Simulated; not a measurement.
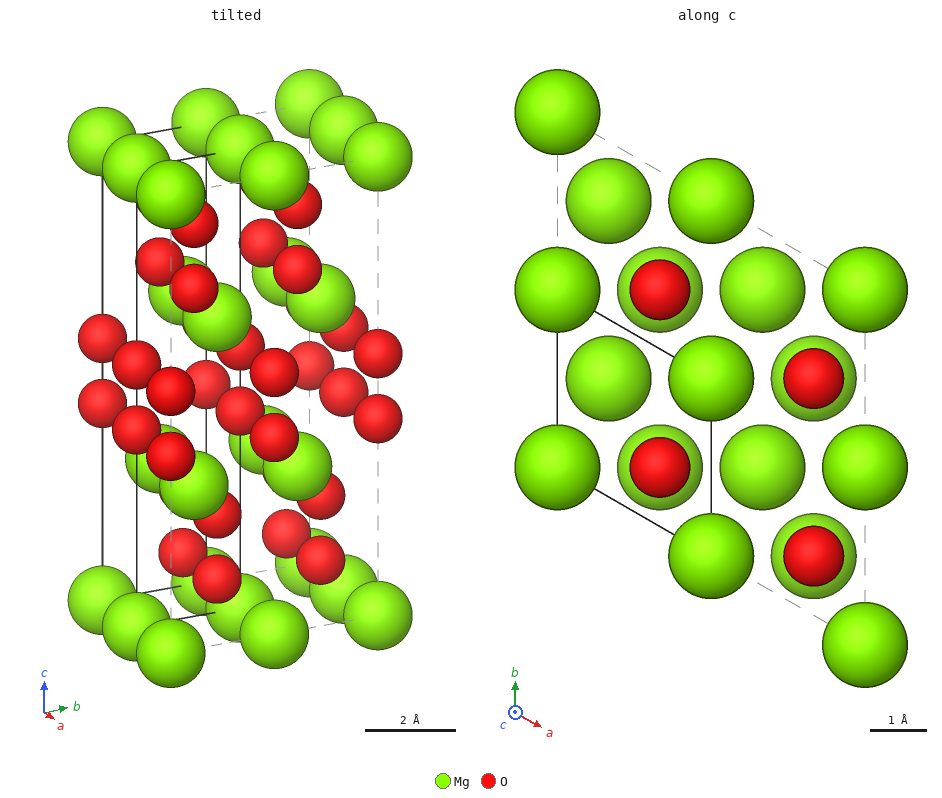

The crystal in a spheres-only representation, seen slightly off an axis and along the c axis. The drawing covers 2×2×1 cells, and the solid lines enclose one conventional unit cell.

MgO2, space group R-3m (No. 166), a = 3.19 Å, b = 3.19 Å, c = 10.39 Å, α = 90.00°, β = 90.00°, γ = 120.00°.

Method used: DFT r2SCAN, scalar-relativistic, plane waves, PAW. It ran with a basis cut at 500 eV, k-points about 0.20 Å⁻¹ apart, Gaussian smearing of 0.05 eV, no spin polarisation.

**Is the electronic structure metallic or gapped?**

An insulator at this level, with a gap of 3.19 eV on the k-mesh (the true edges may lie between mesh points, so the gap can be somewhat smaller).

**What is the computed pressure?**

The computed pressure is -2.2 GPa (stretched: it would shrink). The stress isn't hydrostatic: its largest component is 3.1 GPa in size.

The starting point was a structure listed in the Materials Project. The cell was then strained or its atoms displaced on purpose. A calculation with the program used it as input.

Time and hardware: the r2SCAN single point behind this (3 atoms in its input) needed 4.2 s of wall time on one thread of AMD EPYC 9R45 (Zen 5), with a peak memory of 0.52 GiB. The host was shared with other jobs. The program was a development build.
